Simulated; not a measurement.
**Cu: one change and its effect**

System: Cu (Cmcm, 2 atoms in the cell).
Method of run A: Kohn-Sham DFT of a periodic cell, PBE, all-electron LAPW, scalar-relativistic, no spin polarisation.

The structure derives from a Materials Project entry. Text and figures count atoms from 1; the logs count them from 0 in places.

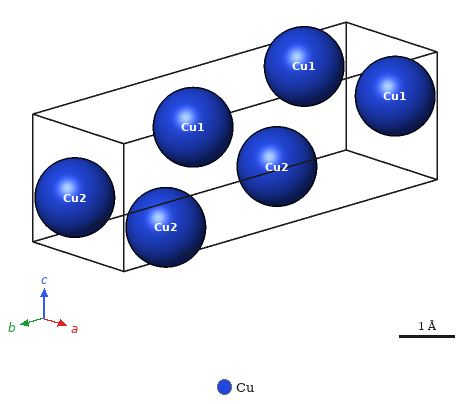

The starting structure (spheres-only view of the cell 2 times as large as that of the calculation, set on its symmetry axes, seen at an oblique angle; atoms are numbered from 1 in the order of the input).

**Input, run A**
```yaml
crystal:
  lattice:
    - [1.21846369, -3.9763780104, 0.0]
    - [1.21846369, 3.9763780104, 0.0]
    - [0.0, 0.0, 2.4754955235]
  atoms:
    - { symbol: Cu, position: [0.86613335, 0.13386665, 0.75] }
    - { symbol: Cu, position: [0.13386665, 0.86613335, 0.25] }
kpoints:
  mp_grid: { grid: [11, 11, 11] }
scf:
  occupations: { method: fermi_dirac, width: 0.05 }
hamiltonian:
  xc: pbe
  pseudopotentials: { kind: all_electron, lapw: { basis_error: 0.001 } }
output:
  forces: true
  stress: true
relax:
  f_tol: 0.02
  max_steps: 60
  cell: {}
```

Command:
```bash
dft run input.yaml --threads 1 --pin off --max-ram 3072MiB --backend cpu --events-out ev --progress --plain --runs-dir out
```

Hardware: 1 thread of Arm Neoverse V1, 24 GiB of memory available, shared host.

**Output, shortened to warnings, some set-up lines, iterations and results (run A)**
```
Basis set: ecut = 353.58127195691907 eV, 369 PW (Γ), FFT grids on a1+a2, a2, a3, exchange–correlation at level 2
Symmetry: 8 space group operations
k-points: 216 of 1331
Initial density: superposition of atomic densities (chi_scale 0.1, normalization cell)
[...]
SCF iter   1: F=—  HF=-90069.966454 eV  |F-HF|=—  |Δ(HF+E_count)|=         —  Δρ=6.25e-2  dr2=5.58e-1  ethr=1.47e-3  ⟨swp⟩=2.0  Hψ=34575  notcnv=0
SCF iter   2: F=—  HF=-90071.170402 eV  |F-HF|=—  |Δ(HF+E_count)|=    1.20e0  Δρ=2.90e-2  dr2=1.14e-1  ethr=1.47e-3  ⟨swp⟩=3.0  Hψ=17918  notcnv=0
SCF iter   3: F=—  HF=-90068.402878 eV  |F-HF|=—  |Δ(HF+E_count)|=    2.77e0  Δρ=4.38e-3  dr2=5.16e-3  ethr=1.36e-5  ⟨swp⟩=2.0  Hψ=27513  notcnv=0
SCF iter   4: F=—  HF=-90068.293481 eV  |F-HF|=—  |Δ(HF+E_count)|=   1.09e-1  Δρ=6.31e-3  dr2=5.98e-3  ethr=1.36e-5  ⟨swp⟩=3.0  Hψ=17327  notcnv=0
SCF iter   5: F=—  HF=-90068.283473 eV  |F-HF|=—  |Δ(HF+E_count)|=   1.00e-2  Δρ=8.96e-4  dr2=4.68e-4  ethr=1.36e-5  ⟨swp⟩=2.0  Hψ=14090  notcnv=0
[... 26 lines ...]
relax step   4: F+E_penalty+E_count = -90068.30589953 eV  Δ(F+E_penalty+E_count) = -8.459e-5 eV  max|allowed force component| = 2.294e-4 eV/Å  Δτ_max = 0.0007 Å  P = -0.010 …
SCF iter   1: F=—  HF=-90068.305899 eV  |F-HF|=—  |Δ(HF+E_count)|=         —  Δρ=1.34e-5  dr2=4.38e-8  ethr=1.12e-10  ⟨swp⟩=4.4  Hψ=32278  notcnv=0  reapply=59
SCF iter   2: F=-90068.305899 eV  HF=-90068.305899 eV  |F-HF|=5.04e-8  |Δ(HF+E_count)|=   6.08e-8  Δρ=8.41e-6  dr2=1.25e-8  ethr=1.12e-10  ⟨swp⟩=2.0  Hψ=14096  notcnv=0
SCF 5 converged in 2 iterations: F = -90068.305899 eV  dr2 = 1.25e-8
relax step   5: F+E_penalty+E_count = -90068.30589913 eV  Δ(F+E_penalty+E_count) = +3.972e-7 eV  max|allowed force component| = 2.015e-5 eV/Å  Δτ_max = 0.0000 Å  P = -0.009 …
basis re-selected at this cell: Δ(F+E_penalty+E_count) = +3.972e-7 eV, ΔP = +0.002 GPa vs the last step (what re-selecting the basis moved, after the strain that the cell walked since its last selection, with what the two solves' SCF thresholds leave and, on support functions, any second-order …
SCF converged after 2 iterations
Free energy (F): -90068.305899 eV
Harris-Foulkes:  -90068.305899 eV  (|F-HF|=5.04e-8)
Internal energy: -90068.301365 eV  (E = F + TS)
E sigma→0 (E₀):  -90068.303632 eV
Entropy (-TS):   -0.004535 eV (-2.267 meV/atom)
Fermi energy:    15.348775 eV
--- Per-component energies (eV) ---
  E_band       = -769.199352
  E_kinetic    = 91616.170423
  E_xc         = -3680.927968
  E_electrostatic = -178003.543820  (all electrons and nuclei)
  E_smearing   = -0.004535  (= −TS)
  E_closure    = 0.000000  (closes the sum)
  E_atoms      = -90061.064913  (free atoms, spherical and without spin; not in F)
  Σ components = -90068.305899   (vs F -90068.305899, Δ=0.00e0)
  Basis errors (estimates in eV, not in F): energy 2.7e-4 per atom: plane waves 2.5e-4 (1.4e-4 summed), levels above the bands 1.5e-65, relativity 2.4e-8, radial functions 1.7e-5, core shells 1.6e-10; eigenvalues (radial functions only) 1.5e-7; not estimated: angular momenta, meshes, grids; target …
--- Forces (eV/Å), atoms counted from 1 ---
  atom   1  Cu     0.00000000     0.00002015     0.00000000
  atom   2  Cu    -0.00000000    -0.00002015    -0.00000000
  max |Σ_I F_I| component: 3.39e-21 eV/Å
--- Stress (GPa, compression-positive) ---
       -0.012804      -0.000000       0.000000
       -0.000000      -0.006802       0.000000
        0.000000       0.000000      -0.006025
  P = ⅓ Tr σ = -0.0085 GPa (-0.085 kbar)
--- Relaxed structure (4 steps of the walk, 4 accepted, 1 SCFs on fresh bases) ---
  F+E_penalty+E_count = -90068.30589913 eV   max|allowed force component| = 2.015e-5 eV/Å   (the final SCF, on the basis selected at the relaxed cell)
  cell:  # Å, volume = 25.1288 Å³
    - [1.2404866528735814, -4.01651394993126, -6.351567257504491e-18]
    - [1.2404866528735814, 4.01651394993126, 6.3515672575044896e-18]
    - [-9.918737937056355e-34, 3.9541704214333156e-18, 2.5217408820292797]
  atoms:
    - { symbol: Cu, position: [0.8659085002816383, 0.13409149971836165, 0.75] }
[...]
```

Run B used a changed input.

**The two runs side by side**

| quantity | run A | run B |
| --- | --- | --- |
| outcome | converged | converged |
| free energy per atom (eV) | −45034.1529 | −45034.7164 |
| energy per atom, smearing taken to zero (eV) | −45034.1518 | −45034.7154 |
| pressure (GPa) | −0.01 | 0.00 |
| volume per atom (Å³) | 12.56 | 11.88 |
| largest force (eV/Å) | 0.000 | 0.000 |
| SCF iterations | 26 | 24 |
| irreducible k-points | 216 | 216 |
| wall time (shared host) | 2.5 min | 2.3 min |

What was changed in the input?

The change (lines with − go, lines with + come):
```diff
+  dispersion: d3bj
```

The total energies belong to different models, so their difference says nothing on which is more stable or more accurate. The volume per atom goes from 12.56 to 11.88 Å³. The SCF takes 24 iterations over all geometry steps against 26.

**Output, shortened to warnings, some set-up lines, iterations and results (run B)**
```
Basis set: ecut = 353.58127195691907 eV, 369 PW (Γ), FFT grids on a1+a2, a2, a3, exchange–correlation at level 2
Symmetry: 8 space group operations
k-points: 216 of 1331
Initial density: superposition of atomic densities (chi_scale 0.1, normalization cell)
[...]
SCF iter   1: F=—  HF=-90071.114666 eV  |F-HF|=—  |Δ(HF+E_count)|=         —  Δρ=6.25e-2  dr2=5.58e-1  ethr=1.47e-3  ⟨swp⟩=2.0  Hψ=34575  notcnv=0
SCF iter   2: F=—  HF=-90072.318614 eV  |F-HF|=—  |Δ(HF+E_count)|=    1.20e0  Δρ=2.90e-2  dr2=1.14e-1  ethr=1.47e-3  ⟨swp⟩=3.0  Hψ=17918  notcnv=0
SCF iter   3: F=—  HF=-90069.551090 eV  |F-HF|=—  |Δ(HF+E_count)|=    2.77e0  Δρ=4.38e-3  dr2=5.16e-3  ethr=1.36e-5  ⟨swp⟩=2.0  Hψ=27513  notcnv=0
SCF iter   4: F=—  HF=-90069.441693 eV  |F-HF|=—  |Δ(HF+E_count)|=   1.09e-1  Δρ=6.31e-3  dr2=5.98e-3  ethr=1.36e-5  ⟨swp⟩=3.0  Hψ=17327  notcnv=0
SCF iter   5: F=—  HF=-90069.431686 eV  |F-HF|=—  |Δ(HF+E_count)|=   1.00e-2  Δρ=8.96e-4  dr2=4.68e-4  ethr=1.36e-5  ⟨swp⟩=2.0  Hψ=14090  notcnv=0
[... 24 lines ...]
relax step   4: F+E_penalty+E_count = -90069.43286755 eV  Δ(F+E_penalty+E_count) = -1.386e-6 eV  max|allowed force component| = 6.951e-4 eV/Å  Δτ_max = 0.0002 Å  P = +0.001 …
SCF iter   1: F=—  HF=-90069.432868 eV  |F-HF|=—  |Δ(HF+E_count)|=         —  Δρ=1.13e-5  dr2=6.90e-8  ethr=1.83e-10  ⟨swp⟩=3.9  Hψ=29453  notcnv=0  reapply=26
SCF iter   2: F=-90069.432868 eV  HF=-90069.432868 eV  |F-HF|=5.54e-8  |Δ(HF+E_count)|=   6.63e-8  Δρ=6.04e-6  dr2=1.24e-8  ethr=1.81e-10  ⟨swp⟩=3.0  Hψ=15193  notcnv=0
SCF 5 converged in 2 iterations: F = -90069.432868 eV  dr2 = 1.24e-8
relax step   5: F+E_penalty+E_count = -90069.43286825 eV  Δ(F+E_penalty+E_count) = -6.988e-7 eV  max|allowed force component| = 6.279e-6 eV/Å  Δτ_max = 0.0000 Å  P = +0.002 …
basis re-selected at this cell: Δ(F+E_penalty+E_count) = -6.988e-7 eV, ΔP = +0.001 GPa vs the last step (what re-selecting the basis moved, after the strain that the cell walked since its last selection, with what the two solves' SCF thresholds leave and, on support functions, any second-order …
SCF converged after 2 iterations
Free energy (F): -90069.432868 eV
Harris-Foulkes:  -90069.432868 eV  (|F-HF|=5.54e-8)
Internal energy: -90069.428812 eV  (E = F + TS)
E sigma→0 (E₀):  -90069.430840 eV
Entropy (-TS):   -0.004056 eV (-2.028 meV/atom)
Fermi energy:    16.497224 eV
--- Per-component energies (eV) ---
  E_band       = -731.036887
  E_kinetic    = 91619.690554
  E_xc         = -3681.677079
  E_electrostatic = -178006.283051  (all electrons and nuclei)
  E_disp       = -1.159237  (pairwise vdW)
  E_smearing   = -0.004056  (= −TS)
  E_closure    = 0.000000  (closes the sum)
  E_atoms      = -90061.064913  (free atoms, spherical and without spin; not in F)
  Σ components = -90069.432868   (vs F -90069.432868, Δ=0.00e0)
  Basis errors (estimates in eV, not in F): energy 2.9e-4 per atom: plane waves 2.7e-4 (1.4e-4 summed), levels above the bands 4.0e-69, relativity 2.4e-8, radial functions 1.8e-5, core shells 2.7e-10; eigenvalues (radial functions only) 1.6e-7; not estimated: angular momenta, meshes, grids; target …
--- Forces (eV/Å), atoms counted from 1 ---
  atom   1  Cu     0.00000000    -0.00000628     0.00000000
  atom   2  Cu     0.00000000     0.00000628     0.00000000
  max |Σ_I F_I| component: 0.00e0 eV/Å
--- Stress (GPa, compression-positive) ---
        0.000595       0.000000       0.000000
        0.000000       0.000790       0.000000
        0.000000       0.000000       0.003595
  P = ⅓ Tr σ = 0.0017 GPa (0.017 kbar)
--- Relaxed structure (4 steps of the walk, 4 accepted, 1 SCFs on fresh bases) ---
  F+E_penalty+E_count = -90069.43286825 eV   max|allowed force component| = 6.279e-6 eV/Å   (the final SCF, on the basis selected at the relaxed cell)
  cell:  # Å, volume = 23.7670 Å³
    - [1.214781526706666, -3.95138268235568, 1.369870096754664e-18]
    - [1.214781526706666, 3.95138268235568, -1.3698700967546682e-18]
    - [-4.298119772724421e-33, -8.528131086691026e-19, 2.475693458537438]
  atoms:
    - { symbol: Cu, position: [0.8665202169671062, 0.13347978303289382, 0.75] }
[...]
```
